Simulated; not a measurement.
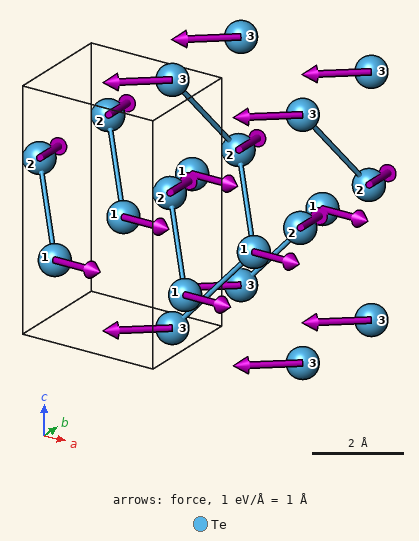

Starting geometry of solid Te (a generated structure, set up in P3_121) (coarse preliminary run) with the computed forces as purple arrows. A ball-and-stick model of the cell of the calculation, repeated 2 × 2 × 1 with one cell outlined, seen slightly off an axis.

Case: Se → Te on all its sites, cell and atoms relaxed.

All numbers below come from DFT PBE+D3(BJ), scalar-relativistic, plane waves, PAW. (plane-wave cutoff 420 eV; k-point mesh 6 × 6 × 4; occupations gaussian; smearing width 0.1 eV; no spin polarisation; cell and atoms relaxed; force threshold 0.05 eV/Å; at most 60 steps)

**What follows when this structure is relaxed?**

It isn't relaxed: the largest force vector, on Te atoms, is 1.59 eV/Å. The atoms end up moving mostly along the starting forces (cosine between the two patterns 1.00). Over 4 accepted moves (6 points after the start) the energy falls by 124 meV per atom. Largest force component: 1.6 eV/Å at the start, 0.0035 eV/Å at the end. Pressure: 6.35 GPa at the start and −0.01 GPa at the end. The line search rejected the trial step at point 4 of the run, counted from 0. At 1 point the geometry stayed and the basis and grid were re-selected for the new cell (energy shift of less than 0.05 meV per atom at most each time). The largest moves relative to the cell, 0.15 Å, are those of Te1, Te2 and Te3. Te1 goes along +a. The volume changes by −0.6 %, with a = b 4.467 → 4.326 Å (−3.2 %), c 5.631 → 5.968 Å (+6.0 %). Near-neighbour distances that change, for instance: Te1–Te2 2.681 → 2.907 Å. The space group stays P3_121 (No. 152).

Run time: the PBE+D3(BJ) cell relaxation behind this (3 atoms in its input) took 22 s of wall time on one thread of Intel Xeon 6975P-C (Granite Rapids), with a peak memory of 0.37 GiB. The command was `dft run input.yaml --threads 1 --pin off --max-ram 2560MiB --backend cpu --events-out ev --progress --plain --runs-dir out`. The host was shared, and the program was a development build.
